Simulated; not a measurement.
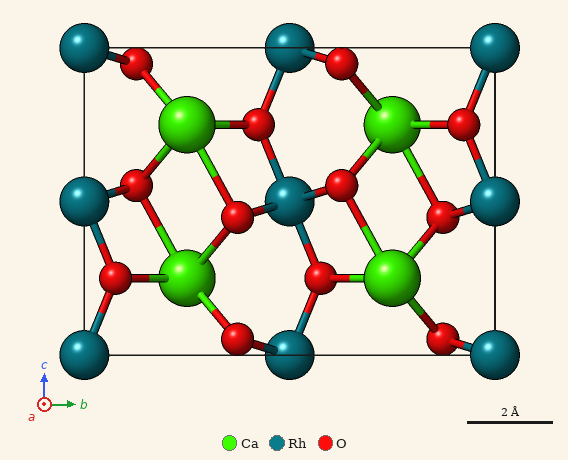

Ball-and-stick drawing of the structure, looking along the a axis. The conventional unit cell is drawn as a box.

The lattice constants are a = 3.105 Å, b = 9.698 Å, c = 7.253 Å, α = 90.00°, β = 90.00°, γ = 90.00°.

The composition is CaRhO$_{3}$.

Identify the Bravais lattice.

Answer. Base-centred orthorhombic.

Which atoms are bonded to Rh?

Answer. Each Rh has six O in a distorted octahedral arrangement at about 2.0 Å. Some metal-metal contacts may not be counted.

Describe the bonded network.

Answer. With all bonds counted the structure is a three-dimensional framework. Leaving out the bonds to Ca, what remains is RhO3 layers parallel to (010).

Starting structure: a structure listed in the Materials Project. Earlier steps of the study, as a rule a relaxation of our own, may have changed the cell and positions, so they can lie some per cent off the listed ones. It was the input of a calculation with the program.

A run of the calculation behind this (10 atoms in its input, 3 SCF iterations) took 4.6 min on 2 threads of Intel Xeon Platinum 8259CL (Skylake/Cascade Lake), with a peak memory of 2.8 GiB. The host was shared with other jobs. The program was a development build.
